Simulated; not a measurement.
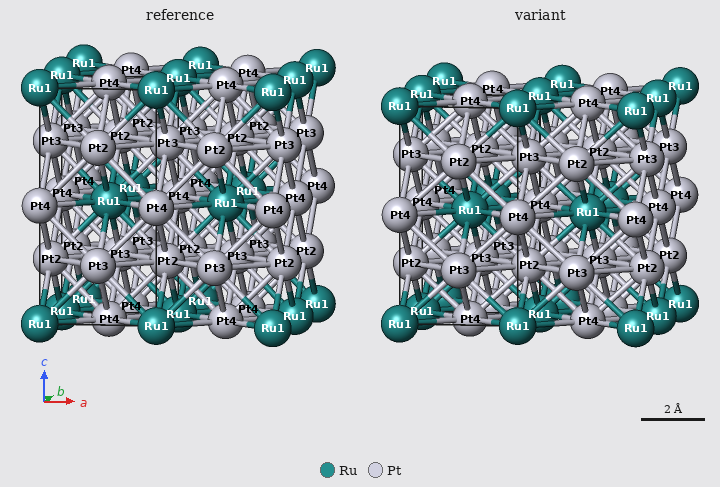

Left: a symmetric starting cell of RuPt₃ (made from another compound by putting Pt in place of Ir). Right: the same structure after one change, at the same scale. Style: ball-and-stick. Shown: the conventional cell (2 times the calculation's cell), repeated 2 × 2 × 1 with one cell outlined, slightly off an axis. Lengths and directions refer to the drawn axes.

Method: DFT PBEsol, scalar-relativistic, plane waves, PAW. Set-up: plane-wave cutoff 420 eV; k-point mesh 16 × 16 × 16; occupations gaussian; smearing width 0.1 eV; no spin polarisation.

What distinguishes the right structure from the left one?

The cell is strained by −7.8 % along c and +1.2 % across it (volume −5.6 %), the atoms keeping their fractional coordinates. No relaxation follows. The starting cell wasn't computed here and needn't be at equilibrium, so the pressure needn't be due to the change alone.

How do the computed properties respond?

Near-neighbour distances before and after: Pt–Ru 2.669 → 2.584 to 2.700 Å, Pt–Pt 2.669 → 2.584 to 2.700 Å. The space group stays I4/mmm (No. 139). The pressure is 61.2 GPa (not all of it need come from the change, since the unchanged cell can be under pressure at this level too). The principal stresses (compression positive) are 76.9 GPa along c and 53.4 GPa across it. All forces vanish by symmetry.

Timing: the PBEsol single point behind this (4 atoms in its input) needed 17 s of wall time on one thread (processor not recorded). Command: `dft run input.yaml --threads 1 --pin off --max-ram 1331MiB --backend cpu --events-out ev --progress --plain --runs-dir out`. The program was a development build.
